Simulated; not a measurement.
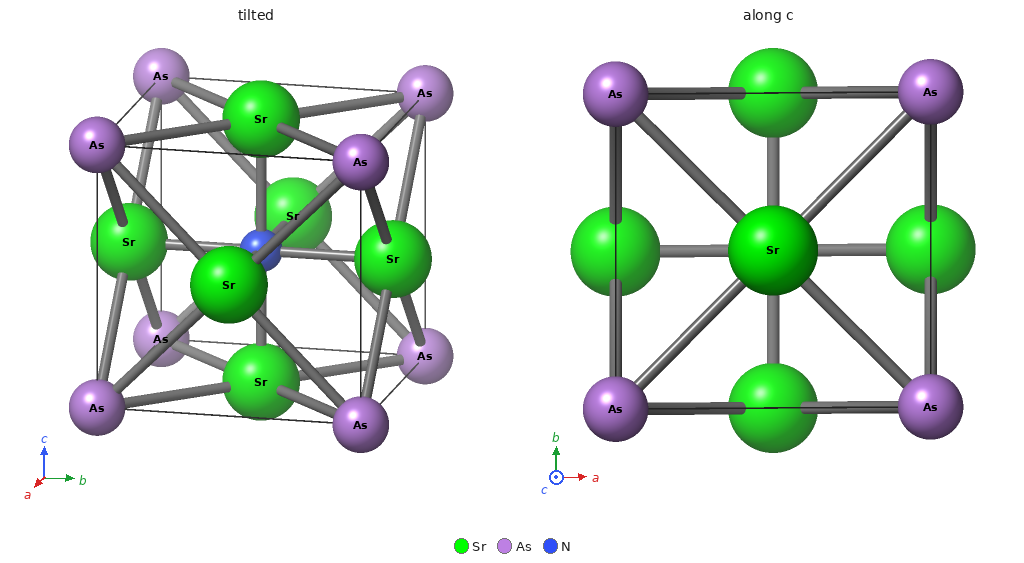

This ball-and-stick model is shown slightly off an axis and along the c axis. The unit cell is outlined; an atom on or near a face, edge or corner is repeated at each equivalent position.

Sr3AsN, a = 5.087 Å, b = 5.087 Å, c = 5.087 Å, α = 90.00°, β = 90.00°, γ = 89.58°. Strictly the space group is Cmmm (No. 65, within 0.01 Å). It is a distorted form of a primitive cubic structure, space group Pm-3m (No. 221) within 0.25 Å: cubic antiperovskite. The structure comes from a structure listed in the Materials Project. The cell was then strained or its atoms displaced on purpose. A calculation with the program used it as input.

This one geometry was computed with an electronic-structure code (DFT, plane waves, PAW) at three levels of theory: HSE06, r2SCAN and PBE. It was relaxed with r2SCAN and then strained.

> How does the band gap change with the level of theory?

PBE: a gap of 0.46 eV, direct; r2SCAN: a gap of 0.79 eV, direct; HSE06: a gap of 1.24 eV, direct.

> Collect the results in a table.

| level | cutoff (eV) | k-mesh of the run's cell | gap (eV) | pressure (GPa) |
| --- | --- | --- | --- | --- |
| HSE06 | 420 | 4×4×4 | 1.24 | -0.2 |
| r2SCAN | 500 | 6×6×6 | 0.79 | 0.0 |
| PBE | 420 | 6×6×6 | 0.46 | 0.8 |

Gaps are taken on the k-mesh, the band path or extra points of each run.

Wall times with 5 atoms in the input: PBE single point, 4 s; r2SCAN single point, 10 s; HSE06 single point, 61 s. They ran on 4 threads of Arm Neoverse V1. Launch command: `dft run input.yaml --threads 4 --pin off --max-ram 4608MiB --backend cpu --events-out ev --progress --plain --runs-dir out`. This isn't a like-for-like benchmark. The hosts were shared with other jobs. The program was a development build.
